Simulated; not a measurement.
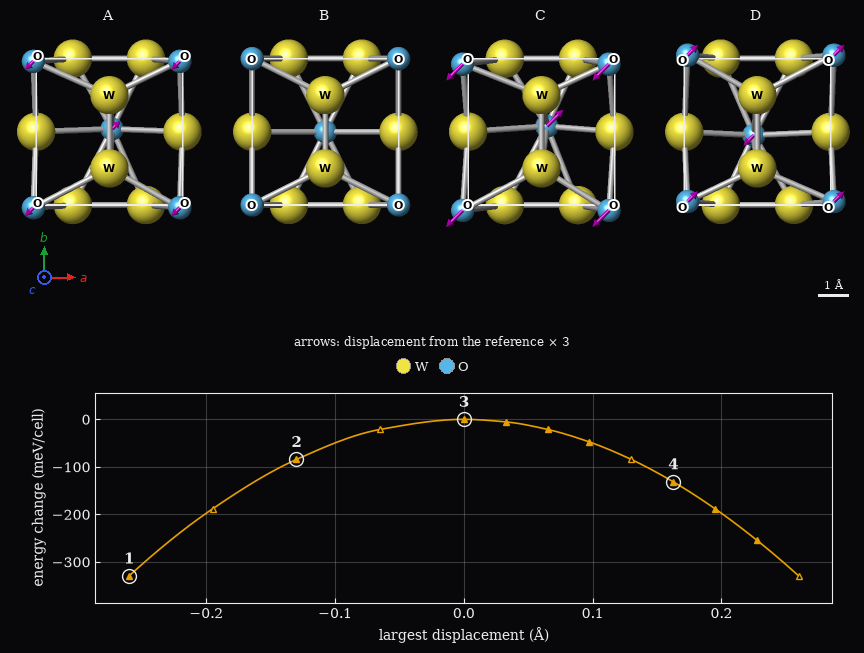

A scan of solid W₃O (Pm-3n): a normal mode at the zone centre (one arbitrary combination within a set of 3 degenerate modes) is frozen in with the cell fixed, the amplitude being the largest displacement of an atom. The frames are shuffled; the numbered points of the plot belong to them. Hollow markers are points alike by symmetry, not computed again. The picture is a ball-and-stick view of the cell of the calculation, seen along the c axis. Purple arrows: displacements from the reference.

These are results of DFT PBE, scalar-relativistic, plane waves, PAW, not measurements. Set-up: plane-wave cutoff 420 eV; k-point mesh 8 × 8 × 8; occupations gaussian; smearing width 0.15 eV; no spin polarisation. Energies (free energies at the smearing named) are counted from the relaxed crystal.

Q: Match the frames to the points.

A: Point 1 is frame C (the amplitude −0.26 Å, −330 meV/cell); 2 is frame A (the amplitude −0.13 Å, −84 meV/cell); 3 is frame B (the amplitude 0.00 Å, 0 meV/cell); 4 is frame D (the amplitude 0.1625 Å, −131 meV/cell). The harmonic wavenumber of the mode is 290i cm⁻¹, so the reference is unstable against it. Of the computed points the lowest is at the amplitude −0.26 Å and 0.26 Å (by symmetry), −330 meV/cell. A local maximum lies at 0.00 Å (0 meV/cell). The energy is still falling at the end of the range, so the minimum along this coordinate lies there or beyond. At the ends of the scan the energy is −330 meV/cell (−0.26 Å) and −330 meV/cell (0.26 Å). The reference isn't the lowest point: the distortion gains at least 330 meV/cell.

Wall time of the runs, where recorded: PBE single point (9 runs, 8 atoms), 20 to 72 s each; PBE phonon run, 3.2 min. They ran on 2 threads of AMD EPYC (Zen 3) or Intel Xeon at 2.5 GHz (Skylake/Cascade Lake). Launch command: `dft run input.yaml --threads 2 --pin off --max-ram 5120MiB --backend cpu --events-out ev --progress --plain --runs-dir out`. This isn't a like-for-like benchmark. The hosts were shared, so the times are rough. The program was a development build.
